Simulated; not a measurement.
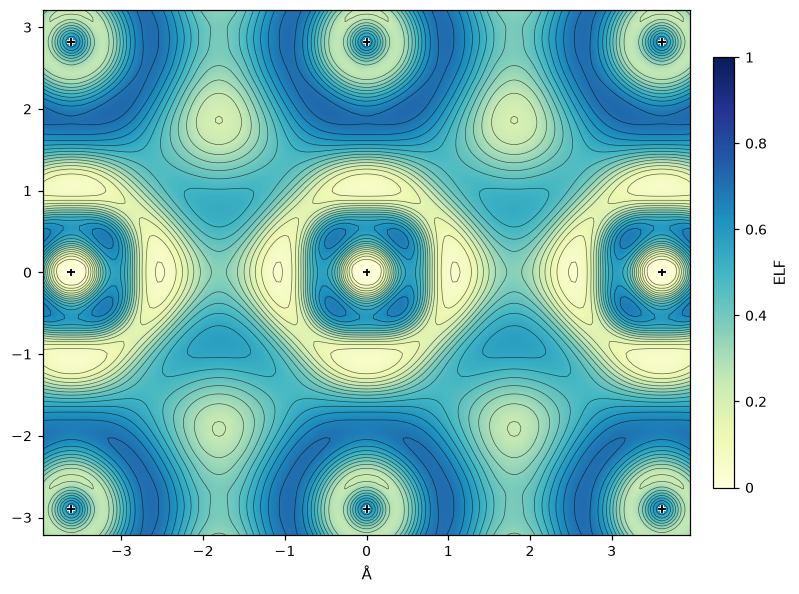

The ELF on a plane through atoms (crosses mark nuclei in the plane).

These are results of an electronic-structure code, Kohn-Sham DFT of a periodic cell, r2SCAN0, built-in PAW, not measurements.

Candidates:
A. TiSi, a = 3.80 Å, b = 3.61 Å, c = 4.28 Å, α = 90.00°, β = 90.00°, γ = 90.00°. Space group Amm2; a cell that goes back to a database of computed crystals (as listed there, or changed since), not necessarily the ambient phase; computed pressure about −4 GPa in this cell.
B. Ge, a = 4.09 Å, b = 4.09 Å, c = 3.33 Å, α = 90.00°, β = 90.00°, γ = 120.00°. Space group P-3m1; a generated structure, not necessarily the stable one; computed pressure about −5 GPa in this cell.

### Which system is this?

Candidate A: TiSi on the (101) plane of the conventional cell, which holds Ti and Si. Ti–Si (2.82 Å): the ELF peaks at about 0.70 in the valence shell of Si, 1.0 Å from its nucleus, and is about 0.35 at the midpoint. Ti–Si (2.90 Å): the ELF peaks at about 0.70 in the valence shell of Si, 1.0 Å from its nucleus, and is about 0.35 at the midpoint.

Of two timed runs behind this (inputs of 2 atoms), the shorter needed 16 s of wall time and the longer 17 s, on 2 threads of AMD EPYC 9R45 (Zen 5) or Arm Neoverse V2. For example: r2SCAN0 single point, 17 s. The hosts were shared with other jobs. The program was a development build.
